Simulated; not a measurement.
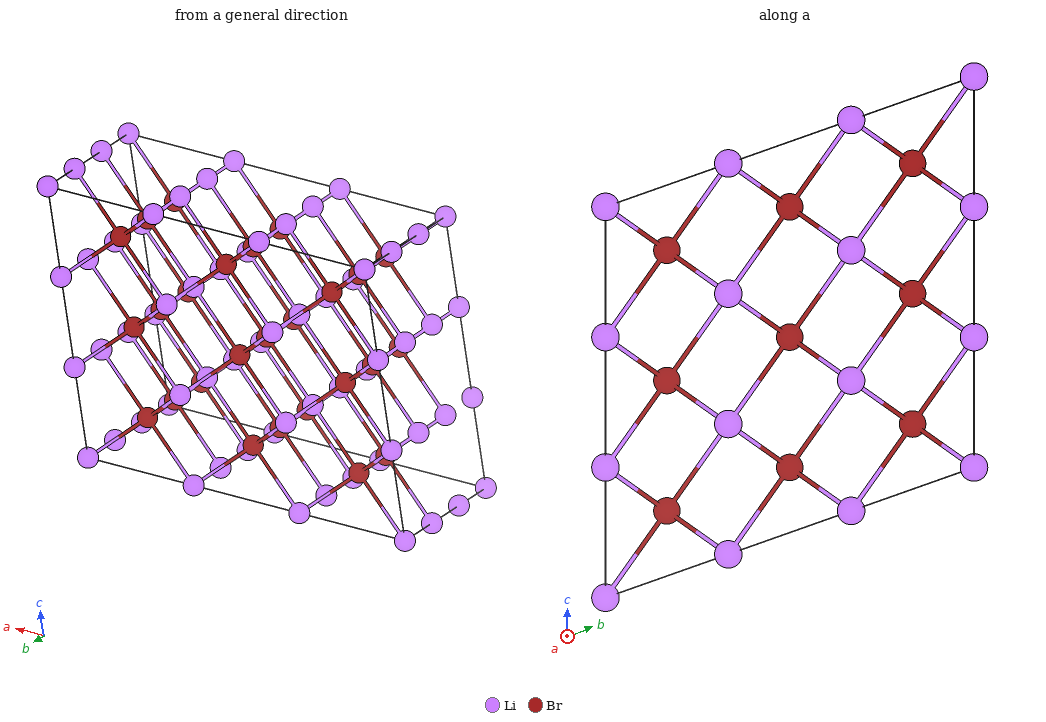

The image is a ball-and-stick drawing of a crystal, viewed from a general direction and along the a axis. The lines enclose the simulation cell; boundary atoms appear with their images.

Lattice: a = 11.55 Å, b = 11.55 Å, c = 11.55 Å, α = 60.00°, β = 60.00°, γ = 60.00°.

The composition is Li27Br26.

> What lattice type does the structure have?

Face-centred cubic.

> Which atoms are bonded to Br?

Each Br has six Li in an octahedral arrangement at about 2.7 Å.

> In how many dimensions do the bonds extend?

The bonds build a three-dimensional framework.

It goes back to a structure listed in the Materials Project, repeated into a supercell with a point defect put in. Earlier steps of the study may have refined or changed the cell and positions. A calculation with the program used it as input.

Time and hardware: the run behind this (53 atoms in its input) took 55 s of wall time on 4 threads of Arm Neoverse V2. The host was shared, so the time is rough. The program was a development build.
